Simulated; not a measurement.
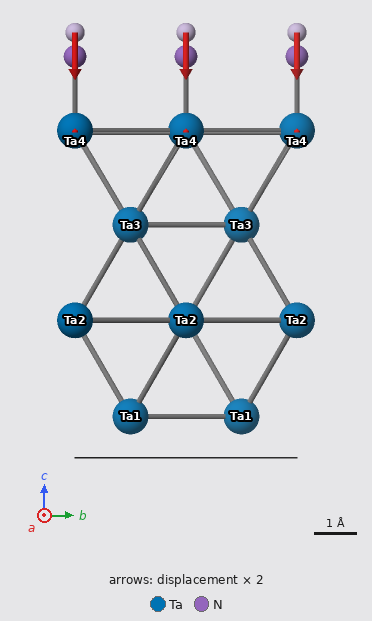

This is a constrained relaxation of a slab of composition Ta4N (cut from the Im-3m phase). The starting structure is drawn faded, the final one solid; red arrows show the displacements, 2 times their true length.

A ball-and-stick model of the 2 × 2 repeat of the cell, outlined in the plane, without the vacuum, seen along the a axis.

Case: N put at a top Ta site. The slab is the (1 1 0) face of Ta with N on it. 2 atoms are held fixed.

Theory: DFT PBEsol, scalar-relativistic, plane waves, PAW.

The input:
```yaml
crystal:
  lattice:
    - [2.8410132459, 0.0, 0.0]
    - [-0.9470044153, 2.6785329755, 0.0]
    - [0.0, 0.0, 25.9590328048]
  atoms:
    - { symbol: Ta, position: [0.5, 0.5, 0.3274390099] }
    - { symbol: Ta, position: [0.0, 0.0, 0.416798179] }
    - { symbol: Ta, position: [0.5, 0.5, 0.50584702] }
    - { symbol: Ta, position: [0.0, 0.0, 0.5912936046] }
    - { symbol: "N", position: [0.0, 0.0, 0.6845174168] }
basis:
  ecutwfc: 420
kpoints:
  mp_grid: { grid: [11, 11, 1] }
hamiltonian:
  xc: pbesol
scf:
  occupations: { method: gaussian, width: 0.1 }
output:
  forces: true
  eigenvalues: true
  write_density: true
  write_potential: true
  elf: true
  volumetric_format: npy
relax:
  adjacent_minimum: "off"
  f_tol: 0.03
  max_steps: 70
  constraints: [{ sites: [0, 1] }]
efield:
  axis: 3
  dipole_correction: true
  ramp_width: 0.04
```

Launched with:
```bash
dft run input.yaml --threads 2 --pin off --max-ram 5120MiB --backend cpu --events-out ev --progress --plain --runs-dir out
```

### Atoms of which element are displaced furthest, and by how much?

Nitrogen: up to 0.58 Å, against 0.05 Å for tantalum.

### Describe the change and its energy.

N5 moves most: 0.58 Å along the normal (−c). Largest moves by element: N 0.58 Å, Ta 0.05 Å. The lattice vectors keep their values. Some distances before and after: Ta4–N5 2.420 → 1.789 Å, Ta3–Ta4 2.759 → 2.803 Å, Ta3–Ta4 (another image) 3.210 → 3.248 Å. The energy falls by 2.020 eV per cell of the calculation in 5 geometry steps. The largest force component left free by the constraints goes from 4.4 to 0.01 eV/Å.

Limits of the set-up: the cell has an odd number of electrons but was run without spin polarisation; the periodic images lie only 2.8 Å apart, so the values are limited by the cell's size.

Cost: the PBEsol relaxation behind this (5 atoms in its input) took 64 s of wall time on 2 threads of Intel Xeon Platinum 8488C (Sapphire Rapids), with a peak memory of 0.56 GiB. The host was shared with other jobs. The program was a development build.
